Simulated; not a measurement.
The calculation's input:

```
crystal:
  lattice:
    - [0.0, 2.861, 2.861]
    - [2.861, 0.0, 2.861]
    - [2.861, 2.861, 0.0]
  atoms:
    - { symbol: Mn, position: [0.5, 0.5, 0.5], spin: 2.57 }
    - { symbol: Mn, position: [0.25, 0.25, 0.25], spin: -0.83 }
    - { symbol: Mn, position: [0.75, 0.75, 0.75], spin: -0.83 }
    - { symbol: Si, position: [-0.0174764069, 0.0174764069, 0.0174764069], spin: 0.04 }
magnetization:
  spin_polarized: true
basis:
  ecutwfc: 420
  fft_grid_basis: typed
kpoints:
  mp_grid: { grid: [10, 10, 10] }
hamiltonian:
  xc: pbesol
  pseudopotentials: { kind: paw }
scf:
  occupations: { method: gaussian, width: 0.05 }
output:
  forces: true
  stress: true
  eigenvalues: true
  bader: true
  write_density: true
  volumetric_format: npy
  populations: true
```

Run with:

```sh
dft run input.yaml --threads 2 --pin off --max-ram 4096MiB --backend cpu --events-out ev --progress --plain --runs-dir out
```

The picture shows the cell of the calculation (origin moved) (a = 4.05 Å, b = 4.05 Å, c = 4.05 Å, α = 60.00°, β = 60.00°, γ = 60.00°).

Space group Fm-3m; the calculation finds a residual pressure of about −15 GPa at this fixed cell; spin-polarised. Net moment 1.0 μB in the 4-atom cell of the calculation; not all magnetic orders were tried. So large a residual pressure suggests that the database cell is idealised or belongs to other conditions.

Level of theory: DFT PBEsol, scalar-relativistic, plane waves, PAW.

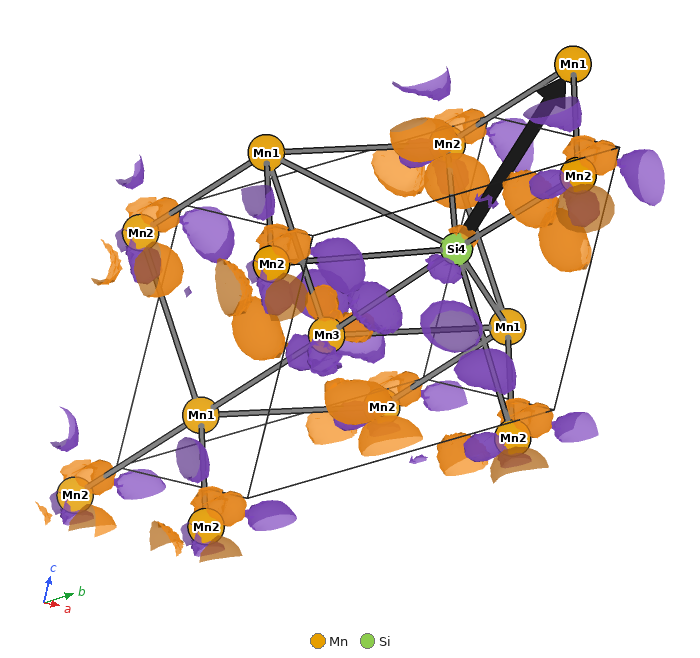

Mn3Si. Si4 was moved by 0.10 Å along [−1 1 1] in the axes of the cell drawn (arrow, not to scale). Change of the density less the rigid motion of the neutral atom's own density: orange surfaces at +0.008 and purple ones at −0.008 e/Å³, in the cell of the calculation (origin moved) seen slightly off an axis.

The plotted fields are those of the smooth pseudo-waves, so they aren't physical inside the PAW spheres.

How do the electrons respond beyond following the atom?

About 0.06 e is rearranged in the cell. Outside the cores the largest gain, 0.012 e/Å³, lies 1.0 Å from a manganese nucleus and 1.4 Å from a silicon one, and the largest loss, 0.011 e/Å³, lies 1.0 Å from a manganese nucleus and 1.6 Å from a silicon one.

What restoring force does the calculation give for this move?

The force on it changes by 0.83 eV/Å along the move, against it: a stiffness of about 8.3 eV/Å² for this sublattice shift.

Run times: 83 s (moved atom) and 82 s (base cell), on 2 threads of Arm Neoverse N1 (shared host).
